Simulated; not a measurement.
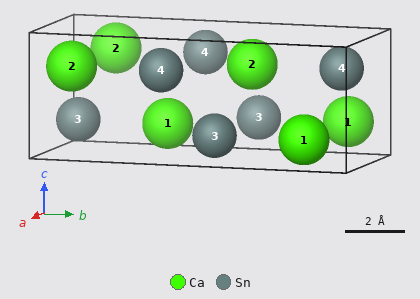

Fig. 1: The input geometry (spheres-only view of the cell 2 times as large as that of the calculation, set on its symmetry axes, seen slightly off an axis; atoms are numbered from 1 in the order of the input).

## CaSn: single-point calculation

System: CaSn (Cmcm, 4 atoms in the cell).
Method: DFT PBE, scalar-relativistic, plane waves, PAW, no spin polarisation.

The structure derives from a Materials Project entry. It belongs to a series of runs on one base structure; here: structure listed in a database for this formula (Cmcm, No. 63). Figures and captions count atoms from 1; the log counts them from 0 in places.

**The input**
```yaml
crystal:
  lattice:
    - [2.4137587036, -5.7536516561, 0.0]
    - [2.4137587036, 5.7536516561, 0.0]
    - [0.0, 0.0, 4.38320957]
  atoms:
    - { symbol: Ca, position: [0.1333139, 0.8666861, 0.25] }
    - { symbol: Ca, position: [0.8666861, 0.1333139, 0.75] }
    - { symbol: Sn, position: [0.4156536, 0.5843464, 0.25] }
    - { symbol: Sn, position: [0.5843464, 0.4156536, 0.75] }
basis:
  ecutwfc: 420
kpoints:
  mp_grid: { grid: [4, 4, 4] }
hamiltonian:
  xc: pbe
scf:
  occupations: { method: gaussian, width: 0.1 }
  lower_state_search: "off"
output:
  forces: true
  stress: true
  eigenvalues: true
```

Run on 1 thread of Arm Neoverse V2, 24 GiB of memory available, shared host.

Launch command:
```bash
dft run input.yaml --threads 1 --pin off --max-ram 2560MiB --backend cpu --events-out ev --progress --plain --runs-dir out
```

**Log**
```
Engine: dft, aarch64-unknown-linux-gnu
Pseudopotentials: kind: paw
Pseudopotential: Ca, paw, valence charge 10, recommended cutoff 420 eV (normal), Ca.paw
Pseudopotential: Sn, paw, valence charge 14, recommended cutoff 420 eV (normal), Sn.paw
Functional definition: PBE
  parameter kappa = 0.804
  parameter beta = 0.06672455060314922
  exchange = pbe_x(kappa = kappa, mu = beta*pi^2/3)
  correlation = pbe_c(beta = beta)
Crystal: 4 atoms, lattice volume = 121.747 Å³
Basis set: ecut = 420 eV, 2373 PW (Γ), exchange–correlation on 90×90×60 points (8 copies of the dense FFT grid, shifted against one another)
Bands: 29, of which v1, the nominal top of the filled ones, is band 24 counted from 1 (23 counted from 0)
Symmetry: 8 space group operations
Space group: Cmcm (ITA 63), of the structure as read, at distance tolerance 5.0e-5 Å
k-points: 21 of 64
Non-local potential: Ca, projectors of the file, l = 0: 3, l = 1: 2, l = 2: 2
Non-local potential: Sn, projectors of the file, l = 0: 2, l = 1: 2, l = 2: 2, l = 3: 2
PAW form: soft (Blöchl's): semilocal exchange-correlation on the pseudo side does not see the compensation charge
PAW one-centre angular grid: Ca, 110 points (default); XC on 64 Gauss nodes
PAW one-centre angular grid: Sn, 590 points (default); XC on 64 Gauss nodes
Initial density: superposition of atomic densities (neutral atoms: chi_scale 0, normalization atom), corrected by the library's trained network
Initial wavefunctions: pseudopotential atomic-orbital guess
Functional: x = pbe(κ = 0.804, μ = 0.2195149727645171), c = pbe(β = 0.06672455060314922)
SCF iter   1: F=—  HF=-15684.676025 eV  |F-HF|=—  |Δ(HF+E_count)|=         —  Δρ=1.33e-3  dr2=6.34e-3  ethr=1.77e-3  ⟨swp⟩=9.8  Hψ=3360  notcnv=0
preconditioner: auto → Kerker (q_TF=auto, 2.336 Å⁻¹)  [metal: Δε(μ)=0.050 eV  Ē_g=5.498 eV  σ=0.100 eV  W_gap=0.27  n_scr=26 (ndim 8)  ℏωp=11.7 eV  f_vac=0.000  D(μ)=3.10/eV (n_scr^D=24)]
SCF iter   2: F=—  HF=-15684.676193 eV  |F-HF|=—  |Δ(HF+E_count)|=   1.68e-4  Δρ=8.70e-4  dr2=2.86e-3  ethr=1.32e-5  ⟨swp⟩=2.0  Hψ=882  notcnv=0  defer=1
SCF iter   3: F=—  HF=-15684.675660 eV  |F-HF|=—  |Δ(HF+E_count)|=   5.32e-4  Δρ=1.97e-4  dr2=1.32e-4  ethr=5.97e-6  ⟨swp⟩=2.0  Hψ=719  notcnv=0  defer=1
SCF iter   4: F=—  HF=-15684.675638 eV  |F-HF|=—  |Δ(HF+E_count)|=   2.20e-5  Δρ=8.34e-5  dr2=1.33e-5  ethr=2.75e-7  ⟨swp⟩=2.0  Hψ=730  notcnv=0  defer=1
SCF iter   5: F=—  HF=-15684.675656 eV  |F-HF|=—  |Δ(HF+E_count)|=   1.73e-5  Δρ=2.74e-5  dr2=1.59e-6  ethr=2.76e-8  ⟨swp⟩=2.2  Hψ=829  notcnv=0  defer=1
SCF iter   6: F=—  HF=-15684.675656 eV  |F-HF|=—  |Δ(HF+E_count)|=   3.97e-8  Δρ=7.93e-6  dr2=1.16e-7  ethr=3.30e-9  ⟨swp⟩=2.1  Hψ=894  notcnv=0  defer=1
SCF iter   7: F=-15684.675656 eV  HF=-15684.675656 eV  |F-HF|=3.32e-9  |Δ(HF+E_count)|=   4.00e-8  Δρ=2.09e-6  dr2=6.89e-9  ethr=2.08e-10  ⟨swp⟩=8.4  Hψ=2739  notcnv=0
SCF 1 converged in 7 iterations: F = -15684.675656 eV  dr2 = 6.89e-9
  greatest PAW one-centre occupation: 0.995 electrons in one spin orbital (limit 2), on the Ca atom at site 1 (counted from 0), in its partial waves of l = 0
```

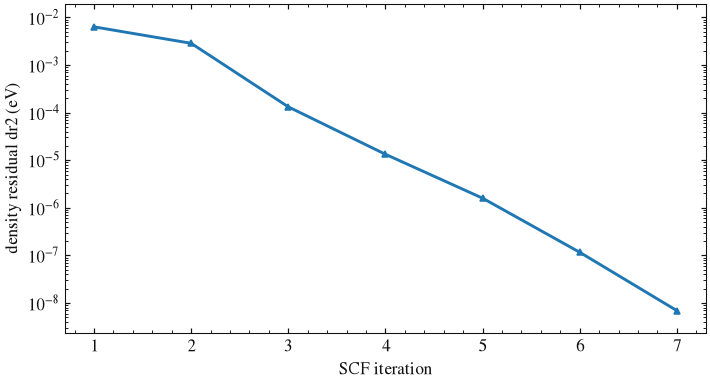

Fig. 2: Convergence of the self-consistent field: density residual dr2 against the SCF iteration. The residual falls at every step.

```
SCF converged after 7 iterations
Free energy (F): -15684.675656 eV
Harris-Foulkes:  -15684.675656 eV  (|F-HF|=3.32e-9)
Internal energy: -15684.660511 eV  (E = F + TS)
E sigma→0 (E₀):  -15684.668083 eV
Entropy (-TS):   -0.015145 eV (-3.786 meV/atom)
Fermi energy:    8.490088 eV
--- Per-component energies (eV) ---
  E_band       = -500.366142
  E_kinetic    = 931.349902
  E_local      = -3643.271982  (includes V_loc(G=0)·N_el)
  E_nonlocal   = 62.804012
  E_hartree    = 1763.874577
  E_xc         = -1039.443684
  E_vxc        = -534.679947  (∫ρ·V_xc dr)
  E_paw        = -9992.029812  (= ΣΔE_a)
  E_vpaw       = -844.319185  (= ΣTr[D̂ρ^β])
  E_aug_tail   = -0.000013  (compensation charges beyond the density's cutoff)
  E_ewald      = -3767.943511
  E_smearing   = -0.015145  (= −TS)
  E_closure    = -0.000000  (closes the sum)
  Σ components = -15684.675656   (vs F -15684.675656, Δ=0.00e0)
--- Forces (eV/Å), atoms counted from 1 ---
  atom   1  Ca     0.00000000     0.00498930     0.00000000
  atom   2  Ca    -0.00000000    -0.00498930     0.00000000
  atom   3  Sn    -0.00000000     0.11593750     0.00000000
  atom   4  Sn     0.00000000    -0.11593750     0.00000000
  max |Σ_I F_I| component: 0.00e0 eV/Å
--- Stress (GPa, compression-positive) ---
       -0.139610       0.000000      -0.000000
        0.000000       0.448273       0.000000
       -0.000000       0.000000       1.283135
  P = ⅓ Tr σ = 0.5306 GPa (5.306 kbar)
--- Band table (eV; the first three rows and the last of 21) ---
  k-point 0: bands = ["-33.1393", "-33.1283", "-14.2263", "-14.1791", "-14.1691", "-14.1369", "-14.1271", "-14.0923", "-12.9642", "-12.8649", "-12.7658", "-12.7615", "-12.7214", "-12.6738", "-12.6698", "-12.6451", "-12.6107", "-12.5896", "-0.9662", "2.8610", "5.9281", "6.8812", "7.2973", "8.5697", "9.0074", "9.2466", "10.5347", "11.1665", "11.3241"]
  k-point 1: bands = ["-33.1372", "-33.1294", "-14.2129", "-14.1830", "-14.1756", "-14.1555", "-14.1302", "-14.1116", "-12.9353", "-12.8286", "-12.7850", "-12.7534", "-12.7322", "-12.6946", "-12.6546", "-12.6472", "-12.6099", "-12.6007", "-0.4665", "2.5261", "5.6443", "6.2942", "7.0253", "8.3388", "8.7606", "9.5155", "9.9391", "10.3844", "11.4743"]
  k-point 2: bands = ["-33.1328", "-33.1328", "-14.1844", "-14.1844", "-14.1839", "-14.1839", "-14.1348", "-14.1348", "-12.8590", "-12.8590", "-12.7536", "-12.7536", "-12.7400", "-12.7400", "-12.6464", "-12.6464", "-12.6091", "-12.6091", "0.9333", "0.9333", "6.0814", "6.0814", "7.4991", "7.4991", "8.1097", "8.1097", "10.7958", "10.7958", "11.9551"]
  k-point 20: bands = ["-33.1328", "-33.1328", "-14.2058", "-14.2058", "-14.1828", "-14.1828", "-14.1162", "-14.1162", "-12.8590", "-12.8590", "-12.7499", "-12.7499", "-12.7433", "-12.7433", "-12.6454", "-12.6454", "-12.6099", "-12.6099", "1.1356", "1.1356", "4.9378", "4.9378", "7.6851", "7.6851", "9.3763", "9.3763", "10.9182", "10.9182", "11.2797"]
```

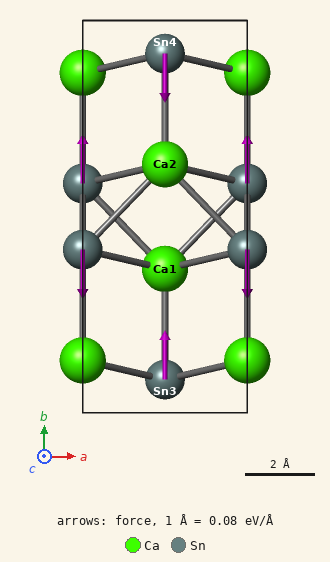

Fig. 3: Forces on the atoms as pink arrows (ball-and-stick view of the cell 2 times as large as that of the calculation, set on its symmetry axes, along the c axis; atoms are numbered from 1 in the order of the input); the smallest are left out. The largest act on Sn3, Sn4 (0.12 eV/Å). The geometry is not a stationary point of this energy.

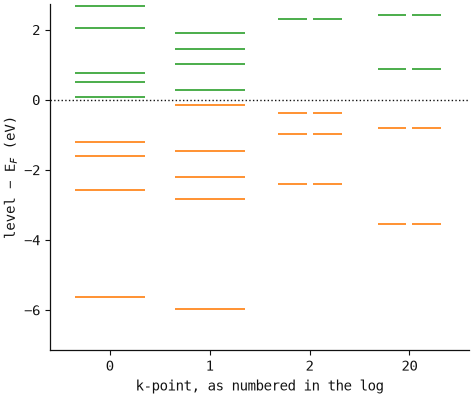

Fig. 4: Kohn–Sham levels near the Fermi level (dotted) at the few k-points that the log prints; levels within 0.02 eV of each other stand side by side. The system is metallic on the full mesh.

**Results in brief**

| quantity | value |
| --- | --- |
| outcome | converged |
| space group (tolerance 0.01 Å) | Cmcm (63) |
| electrons treated | 48 |
| free energy | −15684.6757 eV |
| Fermi energy | 8.490 eV |
| gap on the k-point mesh | none (metallic) |
| pressure | 0.53 GPa |
| largest force (length of the vector) | 0.116 eV/Å |
| wall time | 4.2 s |
| peak memory | 0.38 GiB |
